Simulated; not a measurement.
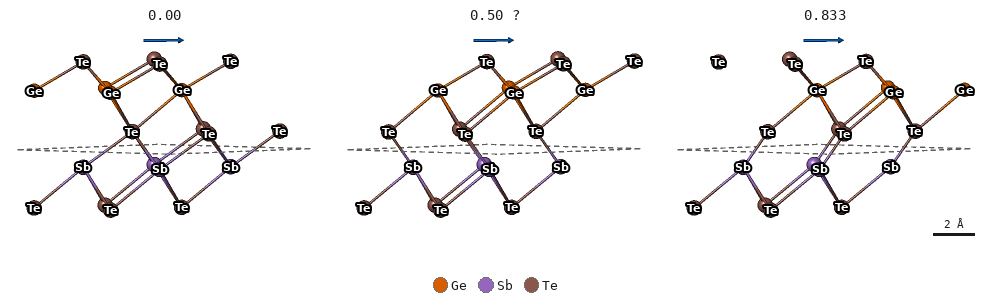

A crystal of Ge2Sb2Te5 (P-3m1): the crystal above a cut along the (0 0 1) plane of the conventional cell (between a plane of Sb below and one of Te above, 1.75 Å apart) is slid rigidly by fractions of an in-plane lattice vector 7.28 Å long (a generalised stacking fault). One cut stands in each cell, which starts 17.1 Å high; nothing is relaxed, and the dashed outline marks the cut, the arrow on top the direction of slip. A ball-and-stick model of the layers on both sides of the cut, seen from the side, nearly along the cut plane.

Computed with DFT PBEsol, scalar-relativistic, plane waves, PAW. Set-up: plane-wave cutoff 420 eV; k-point mesh 11 × 11 × 3; occupations gaussian; smearing width 0.15 eV; no spin polarisation. Energies (free energies at the smearing named) are counted from the relaxed crystal.

```json
{"slip (fraction of the lattice vector)": "0.0000", "γ (mJ/m²)": "0"}
{"slip (fraction of the lattice vector)": "0.1667", "γ (mJ/m²)": "738"}
{"slip (fraction of the lattice vector)": "0.3333", "γ (mJ/m²)": "472"}
{"slip (fraction of the lattice vector)": "0.5000", "γ (mJ/m²)": "?"}
{"slip (fraction of the lattice vector)": "0.6667", "γ (mJ/m²)": "18043"}
{"slip (fraction of the lattice vector)": "0.8333", "γ (mJ/m²)": "4195"}
```

**One row is withheld. What is its energy?**

A straight line between the two neighbours gives 9258 mJ/m². A cubic through the four nearest rows (0.1667, 0.3333, 0.6667, 0.8333) gives, with Lagrange weights, (−0.1668)(738) + (0.6668)(472) + (0.6668)(18043) + (−0.1668)(4195) = 11523 mJ/m². The calculation gives 4299 mJ/m², so the cubic is 7224 mJ/m² too high and the straight line 4959 mJ/m² too high, as the curve bends upwards here. The cubic misses by much of the step between rows, so the curve changes faster here than four points can follow.

The whole profile:

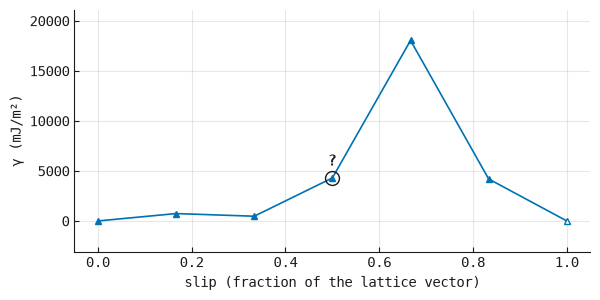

Limits of the set-up: layers or molecules are held without a dispersion correction, so any spacing between them is unreliable.

Cost: 6 of the runs behind this (PBEsol single point; inputs of 9 atoms) took 27 to 98 s of wall time each (median 94 s), on 2 threads of Intel Xeon Platinum 8375C (Ice Lake). Launch command: `dft run input.yaml --threads 2 --pin off --max-ram 5120MiB --backend cpu --events-out ev --progress --plain --runs-dir out`. The hosts were shared, so the times are rough. The program was a development build.
